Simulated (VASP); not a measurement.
**Run report: TiO$_{2}$, single-point calculation at one volume of an equation of state (part 1 of 2)**

- system: TiO$_{2}$ (I4₁/amd, 6 atoms in the cell)
- method: Kohn-Sham DFT of a periodic cell, PBE with D3(BJ), VASP PAW PBE potentials, recommended, no spin polarisation (VASP 6.6.1)

The structure derives from an entry of the Crystallography Open Database.

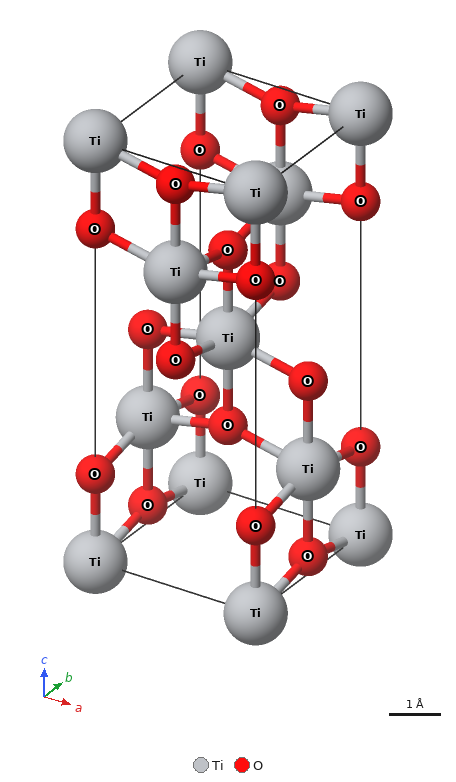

*The structure as given in the input (ball-and-stick view of the cell 2 times as large as that of the calculation, set on its symmetry axes, seen at an oblique angle).*

Near neighbours in the crystal (not all of them lie inside the picture): Ti has 6 O at 1.94 to 1.99 Å; O has 3 Ti at 1.94 to 1.99 Å.

Results in brief

| quantity | value |
| --- | --- |
| outcome | converged |
| space group (tolerance 0.01 Å) | I4₁/amd (141) |
| electrons treated | 48 |
| free energy | −55.1887 eV |
| dispersion energy | −1.3426 eV |
| Fermi energy | 3.455 eV |
| gap on the k-point mesh | 2.11 eV |
| pressure | 0.34 GPa |
| largest force (length of the vector) | 0.005 eV/Å |
| hardware | 2 threads of Intel Xeon (Granite Rapids), 64 GiB of memory available, shared host |

INCAR
```
SYSTEM = TiO2
ALGO     = Normal         ! electronic algorithm
EDIFF    = 1E-6           ! SCF threshold, eV
ENCUT    = 520            ! plane-wave cutoff, eV
GGA      = PE             ! functional
ISIF     = 2              ! what is computed and relaxed
ISMEAR   = 0              ! smearing method
IVDW     = 12             ! dispersion correction
KPAR     = 2            
LASPH    = .TRUE.         ! aspherical terms in the spheres
LCHARG   = .FALSE.        ! write CHGCAR
LREAL    = .FALSE.        ! projectors in reciprocal space
LWAVE    = .FALSE.        ! write WAVECAR
NELM     = 100            ! most SCF steps
PREC     = Accurate       ! precision mode
SIGMA    = 0.02           ! smearing width, eV
```

KPOINTS
```
k-points
0
G
  8 8 8
  0 0 0
```

POSCAR
```
TiO2                                    
1.0
   -1.8958269108      1.8958269108      4.7812377535
    1.8958269108     -1.8958269108      4.7812377535
    1.8958269108      1.8958269108     -4.7812377535
  Ti              O             
     2     4
Direct
     0.7500000000000000    0.2500000000000000    0.5000000000000000
     0.0000000000000000    0.0000000000000000    0.0000000000000000
     0.7915938377714138    0.7915938377714138    0.0000000000000000
     0.5415938377714138    0.0415938377714137    0.5000000000000000
     0.9584061622285862    0.4584061622285863    0.5000000000000000
     0.2084061622285863    0.2084061622285863    1.0000000000000000
```

Run as:
```bash
cat potpaw_PBE.64/Ti_sv/POTCAR potpaw_PBE.64/O/POTCAR > POTCAR
mpirun -np 2 vasp_std > vasp.out
```

OSZICAR
```
N       E                     dE             d eps       ncg     rms          rms(c)
DAV:   1     0.685117346590E+03    0.68512E+03   -0.25032E+04  3304   0.199E+03
DAV:   2     0.472101970711E+02   -0.63791E+03   -0.61810E+03  3716   0.579E+02
DAV:   3    -0.656867602325E+02   -0.11290E+03   -0.11066E+03  5084   0.216E+02
DAV:   4    -0.708867198022E+02   -0.52000E+01   -0.51952E+01  4592   0.488E+01
DAV:   5    -0.711201831103E+02   -0.23346E+00   -0.23341E+00  4644   0.828E+00    0.319E+01
DAV:   6    -0.543174873777E+02    0.16803E+02   -0.11999E+02  4212   0.104E+02    0.118E+01
DAV:   7    -0.539125340002E+02    0.40495E+00   -0.17039E+01  4300   0.327E+01    0.782E+00
DAV:   8    -0.540236711496E+02   -0.11114E+00   -0.41645E+00  4260   0.192E+01    0.416E+00
DAV:   9    -0.538375626098E+02    0.18611E+00   -0.16797E+00  4448   0.114E+01    0.104E+00
DAV:  10    -0.538477131100E+02   -0.10151E-01   -0.10728E-01  3920   0.252E+00    0.351E-01
DAV:  11    -0.538460669449E+02    0.16462E-02   -0.14023E-02  3848   0.763E-01    0.667E-02
DAV:  12    -0.538463018907E+02   -0.23495E-03   -0.17162E-03  4824   0.391E-01    0.129E-01
DAV:  13    -0.538461481695E+02    0.15372E-03   -0.95946E-04  4628   0.272E-01    0.125E-02
DAV:  14    -0.538461538330E+02   -0.56635E-05   -0.37084E-05  4640   0.494E-02    0.661E-03
DAV:  15    -0.538461544765E+02   -0.64350E-06   -0.12794E-06  2332   0.119E-02
   1 F= -.55188743E+02 E0= -.55188743E+02  d E =-.712101E-31
```

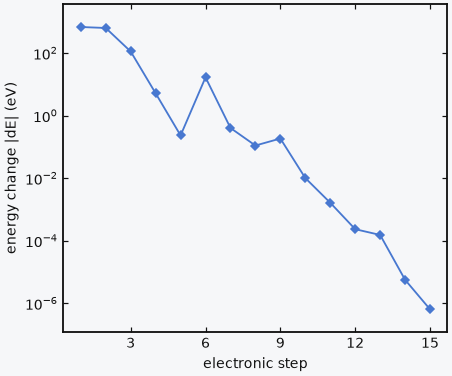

*Convergence of the self-consistent field: energy change |dE| against the electronic step.*

It takes 15 electronic steps. The density is held fixed in the first few steps, and dE rises again when its update begins.

Parts of OUTCAR
```
SYSTEM = TiO2
   EDIFF = 1E-6
   ENCUT = 520
   GGA = PE
   ISIF = 2
   ISMEAR = 0
   IVDW = 12
   LASPH = .TRUE.
   LREAL = .FALSE.
   NELM = 100
   PREC = Accurate
 IVDW          = 12
 VDW_S6        =  1.00000000  s6, scaling of the dipole-dipole dispersion
 VDW_S8        =  0.78750002  s8, scaling of the dipole-quadrupole dispersion
 VDW_A1        =  0.42890000  a1, scaling of the critical radii
 VDW_A2        =  4.44070005  a2, offset of the critical radii
 VDW_RADIUS    = 50.20216178  two-body interaction cutoff (in Angstroms)
 VDW_CNRADIUS  = 21.16708996  CN, coordination number cutoff (in Angstroms)

 ion  position               nearest neighbor table
   1  0.750  0.250  0.500-   3 1.94   6 1.94   3 1.94   6 1.94   5 1.99   4 1.99
   2  0.000  0.000  0.000-   4 1.94   5 1.94   4 1.94   5 1.94   3 1.99   6 1.99
   3  0.792  0.792  0.000-   1 1.94   1 1.94   2 1.99
   4  0.542  0.042  0.500-   2 1.94   2 1.94   1 1.99
   5  0.958  0.458  0.500-   2 1.94   2 1.94   1 1.99
   6  0.208  0.208  0.000-   1 1.94   1 1.94   2 1.99

  LATTYP: Found a body centered tetragonal cell.
 ALAT       =     3.7916538216
 C/A-ratio  =     2.5219801060

  Lattice vectors:

 A1 = (  -1.8958269108,   1.8958269108,   4.7812377535)
 A2 = (   1.8958269108,  -1.8958269108,   4.7812377535)
 A3 = (   1.8958269108,   1.8958269108,  -4.7812377535)

Analysis of symmetry for initial positions (statically):
=====================================================================
 Subroutine PRICEL returns:
 Original cell was already a primitive cell.

 Routine SETGRP: Setting up the symmetry group for a
 body centered tetragonal supercell.

 Subroutine GETGRP returns: Found 16 space group operations
 (whereof  8 operations were pure point group operations)
 out of a pool of 16 trial point group operations.

The static configuration has the point symmetry D_2d.
 The point group associated with its full space group is D_4h.

Analysis of symmetry for dynamics (positions and initial velocities):
=====================================================================
 Subroutine PRICEL returns:
 Original cell was already a primitive cell.

 Routine SETGRP: Setting up the symmetry group for a
 body centered tetragonal supercell.

 Subroutine GETGRP returns: Found 16 space group operations
 (whereof  8 operations were pure point group operations)
 out of a pool of 16 trial point group operations.

The dynamic configuration has the point symmetry D_2d.
 The point group associated with its full space group is D_4h.

 Subroutine INISYM returns: Found 16 space group operations
 (whereof  8 operations are pure point group operations),
 and found     1 'primitive' translations

----------------------------------------------------------------------------------------

                                     Primitive cell

  volume of cell :      68.7381

  direct lattice vectors                    reciprocal lattice vectors
    -1.895826911  1.895826911  4.781237754     0.000000000  0.263737157  0.104575431
     1.895826911 -1.895826911  4.781237754     0.263737157  0.000000000  0.104575431
     1.895826911  1.895826911 -4.781237754     0.263737157  0.263737157  0.000000000

  length of vectors
     5.481656119  5.481656119  5.481656119     0.283713427  0.283713427  0.372980665

  position of ions in fractional coordinates (direct lattice)
     0.750000000  0.250000000  0.500000000
     0.000000000  0.000000000  0.000000000
     0.791593838  0.791593838  0.000000000
     0.541593838  0.041593838  0.500000000
     0.958406162  0.458406162  0.500000000
     0.208406162  0.208406162  0.000000000

  ion indices of the primitive-cell ions
   primitive index   ion index
                 1           1
                 2           2
                 3           3
                 4           4
                 5           5
                 6           6

----------------------------------------------------------------------------------------

 KPOINTS: k-points

Automatic generation of k-mesh.
 Grid dimensions read from file:
 generate k-points for:    8    8    8

 Generating k-lattice:

  Cartesian coordinates                     Fractional coordinates (reciprocal lattice)
     0.000000000  0.032967145  0.013071929     0.125000000  0.000000000  0.000000000
     0.032967145  0.000000000  0.013071929     0.000000000  0.125000000  0.000000000
     0.032967145  0.032967145  0.000000000     0.000000000  0.000000000  0.125000000

  Length of vectors
     0.035464178  0.035464178  0.046622583

  Shift w.r.t. Gamma in fractional coordinates (k-lattice)
     0.000000000  0.000000000  0.000000000

 Subroutine IBZKPT returns following result:
 ===========================================

 Found     59 irreducible k-points:

 Following reciprocal coordinates:
            Coordinates               Weight
  0.000000  0.000000  0.000000      1.000000
  0.125000  0.000000 -0.000000      8.000000
  0.250000  0.000000 -0.000000      8.000000
  0.375000  0.000000 -0.000000      8.000000
  0.500000  0.000000 -0.000000      4.000000
  0.125000  0.125000 -0.000000      8.000000
  0.250000  0.125000 -0.000000     16.000000
  0.375000  0.125000 -0.000000     16.000000
  0.500000  0.125000  0.000000     16.000000
 -0.375000  0.125000  0.000000     16.000000
 -0.250000  0.125000  0.000000     16.000000
 -0.125000  0.125000  0.000000      4.000000
  0.250000  0.250000 -0.000000      8.000000
  0.375000  0.250000  0.000000     16.000000
  0.500000  0.250000 -0.000000     16.000000
 -0.375000  0.250000  0.000000     16.000000
 -0.250000  0.250000  0.000000      4.000000
  0.375000  0.375000 -0.000000      8.000000
  0.500000  0.375000 -0.000000     16.000000
 -0.375000  0.375000  0.000000      4.000000
  0.500000  0.500000 -0.000000      2.000000
  0.125000  0.125000  0.125000      8.000000
  0.250000  0.125000  0.125000     16.000000
  0.375000  0.125000  0.125000      8.000000
 [... further k-points ...]
```
